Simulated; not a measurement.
A periodic structure is given below.

```
O Sn
1.0
     3.23815    0.00000    0.00000
     0.00000    6.82668    0.00000
     0.00000    0.00000   27.88090
O Sn
16 8
Cartesian
  0.0000 0.0000 7.5000
  1.6191 2.0929 8.8204
  1.6191 4.7338 8.8204
  0.0000 0.0000 10.1409
  0.0000 3.4133 10.9133
  1.6191 5.5062 12.2338
  1.6191 1.3204 12.2338
  0.0000 3.4133 13.5542
  0.0000 0.0000 14.3267
  1.6191 2.0929 15.6471
  1.6191 4.7338 15.6471
  0.0000 0.0000 16.9676
  0.0000 3.4133 17.7400
  1.6191 5.5062 19.0605
  1.6191 1.3204 19.0605
  0.0000 3.4133 20.3809
  1.6191 0.0000 8.8204
  0.0000 3.4133 8.8204
  1.6191 3.4133 12.2338
  0.0000 0.0000 12.2338
  1.6191 0.0000 15.6471
  0.0000 3.4133 15.6471
  1.6191 3.4133 19.0605
  0.0000 0.0000 19.0605
```

Give a crystallographic description of this input.

Formula: SnO2. Counting shared atoms by their share gives 8 Sn, 16 O, or 24 atoms. Within bonding distance, the neighbour counts come to Sn 5 to 6 (mean 5.8) and O 2 to 3 (mean 2.9). The contacts within bonding distance build SnO2 layers parallel to (001).

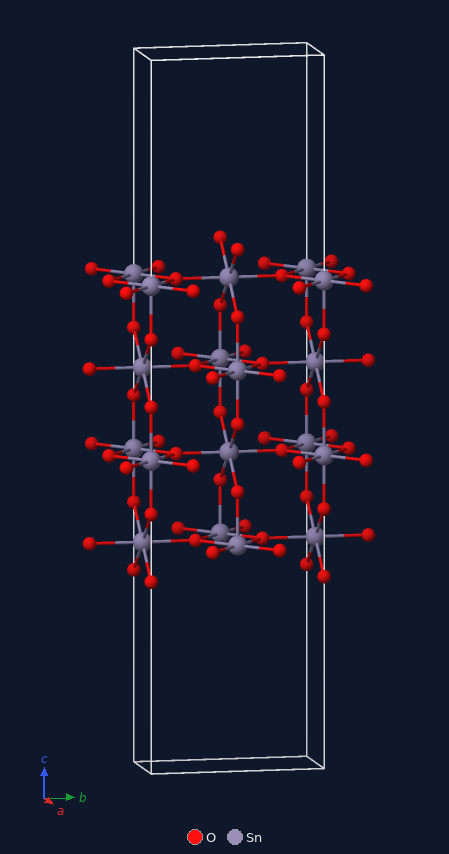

Structure drawing (ball-and-stick), viewed slightly off an axis. The lines enclose the simulation cell; boundary atoms appear with their images. Some neighbours outside the box are added. Colours: tin purple, oxygen red.

It goes back to a structure based on an entry of the Materials Project, from which, or from its relaxed cell, a slab was cut. Earlier steps of the study may have refined or changed the cell and positions. It went into a calculation with the program.

At this level of theory the cell isn't at rest (forces up to 2.3 eV/Å), so its distances can differ from those at equilibrium, the more so the softer the solid.

Time and hardware: the PBE single point behind this (24 atoms in its input) took 67 s of wall time on 4 threads of Arm Neoverse V1, with a peak memory of 2.1 GiB. Command: `dft run input.yaml --threads 4 --pin off --max-ram 8192MiB --backend cpu --events-out ev --progress --plain --runs-dir out`. The host was shared with other jobs. The program was a development build.
